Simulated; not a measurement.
System: WC, space group Fm-3m (No. 225).

The given structure:
```
CELL_PARAMETERS angstrom
4.34537 0.00000 0.00000
0.00000 -4.34537 0.00000
0.00000 0.00000 -4.34537
ATOMIC_POSITIONS crystal
W 0.00000 0.00000 0.00000
W 0.50000 0.50000 0.00000
W 0.50000 0.00000 0.50000
W 0.00000 0.50000 0.50000
C 0.50000 0.00000 0.00000
C 0.00000 0.50000 0.00000
C 0.00000 0.00000 0.50000
C 0.50000 0.50000 0.50000
```

Method: one atom of a crystal moved along a line, all else fixed, by plane-wave density functional theory with PAW datasets, free energies less that of the undisturbed cell; scalar-relativistic. Level: PBEsol, no spin polarisation.

| setting | value |
| --- | --- |
| wave cutoff | 420 eV |
| k mesh | 14×14×14 |
| occupations | Gaussian |
| smearing width | 0.15 eV |
| k shift | (0, 0, 0) (mesh steps) |
| start | relaxed |
| moved atom | 1 |
| direction | (0.7071, 0.7071, 0) (Cartesian unit vector) |

Describe the result: the energy change and force along the direction (sum over moved atoms) against displacement. The displacement takes the values −0.20, −0.10, 0.00, 0.15 Å.

The energy rises on both sides of the starting structure, which is therefore the lowest of these points. The energy change is 0.1581 eV/cell at displacement −0.20 Å and 0.0842 eV/cell at 0.15 Å; the lowest computed point is at displacement 0.00 Å (0.0000 eV/cell). The force along the direction (sum over moved atoms) falls from 1.79 eV/Å at displacement −0.20 Å to −1.20 eV/Å at 0.15 Å, and changes sign near 0.00 Å.

```csv
displacement (Å),energy change (eV/cell),force along the direction (sum over moved atoms) (eV/Å)
-0.20,0.1581,1.79
-0.10,0.0361,0.74
0.00,0.0000,0.00
0.15,0.0842,-1.20
```

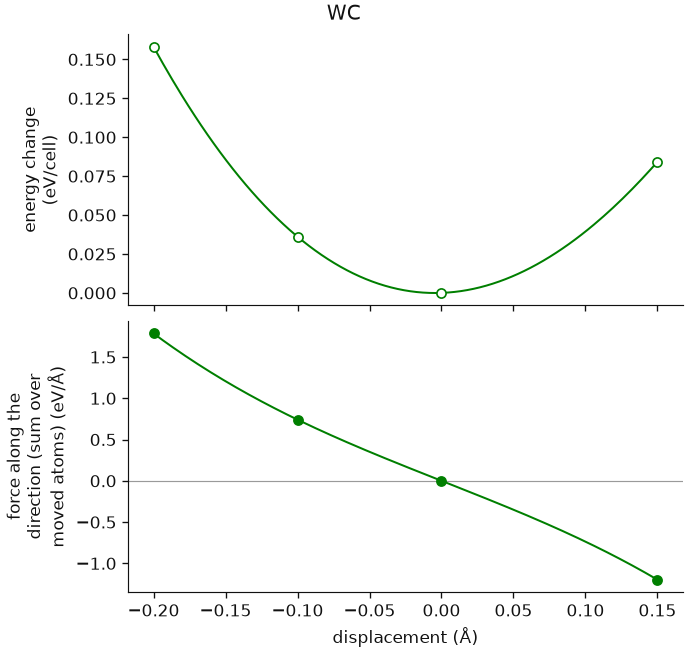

Timing: 4 of the runs behind this (PBEsol single point; inputs of 8 atoms) took 35 s to 3.3 min of wall time each, on one thread of Arm Neoverse V1. Launch command: `dft run input.yaml --threads 1 --pin off --max-ram 2560MiB --backend cpu --events-out ev --progress --plain --runs-dir out`. The hosts were shared, and the program was a development build.
